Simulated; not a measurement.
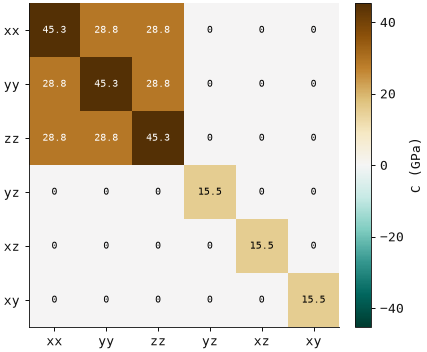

Calculation: elastic stress-strain coefficients at zero temperature from small strains of the given cell, Voigt order xx yy zz yz xz xy, Cartesian axes of the cell vectors; plane waves with PAW datasets, Γ-centred k mesh. Level: LDA, collinear spin. The state reached is ferromagnetic.

| setting | value |
| --- | --- |
| wave cutoff | 420 eV |
| k mesh | 14×14×14 |
| occupations | Gaussian |
| smearing width | 0.2 eV |
| ions | relaxed |
| strain amplitude | 0.005 |

Starting cell:
```xyz
2
Lattice="0.0000 2.8107 2.8107 2.8107 0.0000 2.8107 2.8107 2.8107 0.0000" Properties=species:S:1:pos:R:3 pbc="T T T"
Mn    0.0000    0.0000    0.0000
Se    4.2160    4.2160    4.2160
```

Caption: Stiffness matrix in Voigt order for MnSe, space group F-43m (No. 216).

All six eigenvalues of the matrix are positive (the least is 15.5 GPa), so the crystal is mechanically stable. Over all directions E runs from 23 to 40 GPa, a ratio of 1.76. E is 23 GPa along x, y and z alike, and 40 GPa along the body diagonal x + y + z. The Hill averages are K = 34 GPa and G = 12 GPa, Poisson's ratio 0.34; K/G = 2.86.

Note: another magnetic order may lie lower; metal sensitive to the k mesh.

Input file:
```
crystal:
  lattice:
    - [0.0, 2.8106525256, 2.8106525256]
    - [2.8106525256, 0.0, 2.8106525256]
    - [2.8106525256, 2.8106525256, 0.0]
  atoms:
    - { symbol: Mn, position: [0.0, 0.0, 0.0], spin: 4.13 }
    - { symbol: Se, position: [0.75, 0.75, 0.75] }
basis:
  ecutwfc: 420
kpoints:
  mp_grid: { grid: [14, 14, 14] }
hamiltonian:
  xc: lda
scf:
  occupations: { method: gaussian, width: 0.2 }
output:
  forces: true
  stress: true
  eigenvalues: true
  populations: true
magnetization:
  spin_polarized: true
elastic:
  mode: relaxed_ion
  amplitude: 0.005
```

Run as:
```bash
dft run input.yaml --threads 1 --pin off --max-ram 3072MiB --backend cpu --events-out ev --progress --plain --runs-dir out
```

Time and hardware: the LDA elastic-constant run behind this (2 atoms in its input) needed 20 min of wall time on one thread of Arm Neoverse V1, with a peak memory of 1 GiB. The host was shared, so the time is rough. The program was a development build.
